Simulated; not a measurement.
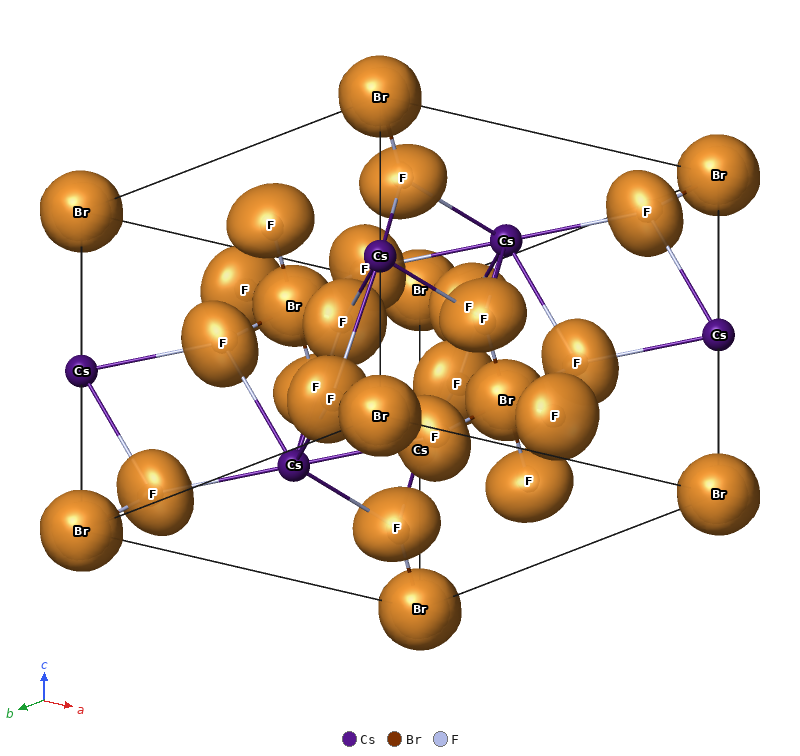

The picture shows: CsBrF6. Isosurface of the electron localisation function at 0.65 (orange), seen at an oblique angle. Core shells and regions of very low density are left out. Sticks mark near contacts.

Space group R-3; changed on purpose from its base cell (volume × 0.94, shape and atoms relaxed).

Method: DFT r2SCAN, scalar-relativistic, plane waves, PAW.

### Identify the bonds, lone pairs and shells in this picture.

The surface consists of three regions wrapped around Br (the valence shell of each) and 18 regions wrapped around F (the valence shell of each), counted in one cell of 24 atoms. Any copies at cell faces, edges or corners count once. Along the contacts the grid gives the following. Br–F (1.88 Å): the ELF is about 0.55 at the midpoint. Cs–F (3.06 Å): the ELF is about 0.15 at the midpoint and 0 at its lowest between the atoms: a closed-shell, largely ionic contact.

### Does the calculation make it a metal, or give it a gap?

It is gapped, with a Kohn–Sham gap of 4.3 eV at the computed k-points (the band edges may lie off the mesh, which would make the gap smaller).

Cost: a run of the r2SCAN fixed-volume relaxation behind this (8 atoms in its input) needed 82 s (wall time) on 2 threads of Arm Neoverse V1, with a peak memory of 0.79 GiB. Command: `dft run input.yaml --threads 2 --pin off --max-ram 5120MiB --backend cpu --events-out ev --progress --plain --runs-dir out`. The host was shared, so the time is rough. The program was a development build.
